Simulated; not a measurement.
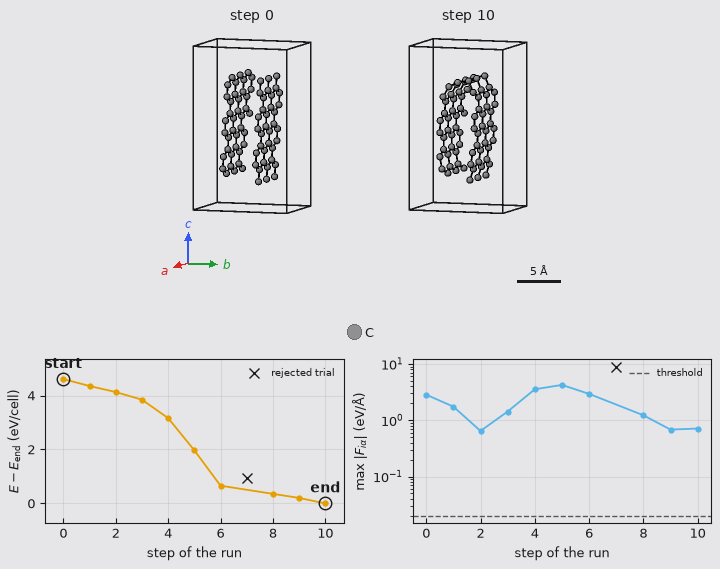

First and last geometry of a relaxation of a slab of composition C (cut from the R-3m phase), with the history of the run. The picture is a ball-and-stick view of the 3 repeat of the cell, with the vacuum cut short (origin shifted), seen slightly off an axis.

Case: (1 0 1) slab, atoms relaxed. The slab is the (1 0 1) face of C.

These are results of an electronic-structure code, DFT PBEsol, scalar-relativistic, plane waves, PAW, not measurements. Set-up: plane-wave cutoff 420 eV; k-point mesh 14 × 3 × 1; occupations gaussian; smearing width 0.1 eV; no spin polarisation; dipole correction; atoms relaxed in a fixed cell; force threshold 0.02 eV/Å; at most 60 steps.

What do the curves and the structures tell?

Answer. The run was cut off at its time limit before it had confirmed the relaxation, so the last structure need not be the relaxed one. The largest move relative to the centre of the atoms is that of a C atom, 1.31 Å. The lattice vectors keep their values. Some distances before and after: C–C 3.612 → 1.414 Å, C–C 1.420 → 1.457 Å, C–C 1.420 → 1.394 Å, C–C 1.420 → 1.427 Å. New bonds form, among them: C–C (3.61 → 1.41 Å). Among the angles between lasting bonds that change: C–C–C 120.0° → 123.3°, C–C–C 120.0° → 116.7°, C–C–C 120.0° → 117.8°. After 9 accepted moves (10 points after the start) the energy has fallen by 4.609 eV per cell of the calculation. Largest force component: 2.8 eV/Å at the start, 0.71 eV/Å at the end. The line search rejected the trial step at point 7 of the run, counted from 0.

| step | E − E(0), meV/atom | largest force component, eV/Å | note |
| --- | --- | --- | --- |
| 0 | 0.00 | 2.8460 |  |
| 1 | -10.74 | 1.7464 |  |
| 2 | -20.02 | 0.6458 |  |
| 3 | -31.83 | 1.4299 |  |
| 4 | -60.25 | 3.5549 |  |
| 5 | -110.00 | 4.2451 |  |
| 6 | -164.64 | 2.9419 |  |
| 7 | -153.22 | 8.9716 | rejected |
| 8 | -177.23 | 1.2263 |  |
| 9 | -183.51 | 0.6821 |  |
| 10 | -192.03 | 0.7131 |  |

The PBEsol relaxation behind this (24 atoms in its input) was stopped at its time limit after 24 min of wall time on 2 threads of Arm Neoverse V1, with a peak memory of 1.5 GiB. The command was `dft run input.yaml --threads 2 --pin off --max-ram 5120MiB --backend cpu --events-out ev --progress --plain --runs-dir out`. The host was shared, so the time is rough. The program was a development build.
